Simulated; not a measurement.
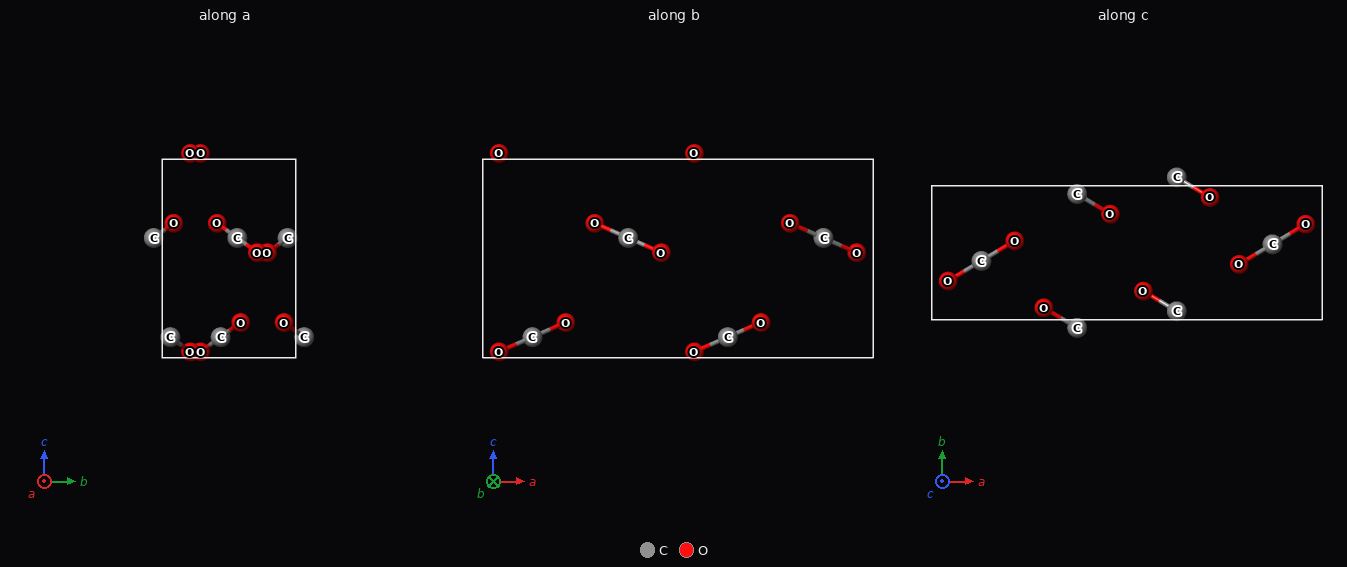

The structure above is drawn in ball-and-stick style and viewed along the a axis, along the b axis and along the c axis. One conventional unit cell is framed, with atoms on its boundary repeated.

Cell parameters: a = 10.99 Å, b = 3.77 Å, c = 5.58 Å, α = 90.00°, β = 90.00°, γ = 90.00°.

Treated as bonds: C–O up to 1.65 Å (cut-off distances).

Question: Determine the stoichiometry.

Answer: CO$_{2}$. The cell holds 4 C, 8 O, counting shared atoms by their share.

Question: Which of the 230 space groups is it?

Answer: Pna2_1 (No. 33), with C on 4a, O on 4a and O on 4a.

Question: What lies around O?

Answer: Each O has one C at about 1.2 Å.

Question: What lies around C?

Answer: Each C has two O in a linear arrangement at about 1.2 Å.

Question: Does the bonding give isolated units, chains, sheets or a framework?

Answer: The bonds build separate CO2 groups.

The structure comes from a structure listed in the Materials Project. The atoms were relaxed in a fixed cell with the program, DFT, PBE, plane-wave PAW, scalar-relativistic.

The run behind this (12 atoms in its input) needed 3.4 min (wall time) on one thread of Arm Neoverse V2, with a peak memory of 0.52 GiB. Command: `dft run input.yaml --threads 1 --pin off --max-ram 3072MiB --backend cpu --events-out ev --progress --plain --runs-dir out`. The host was shared with other jobs. The program was a development build.
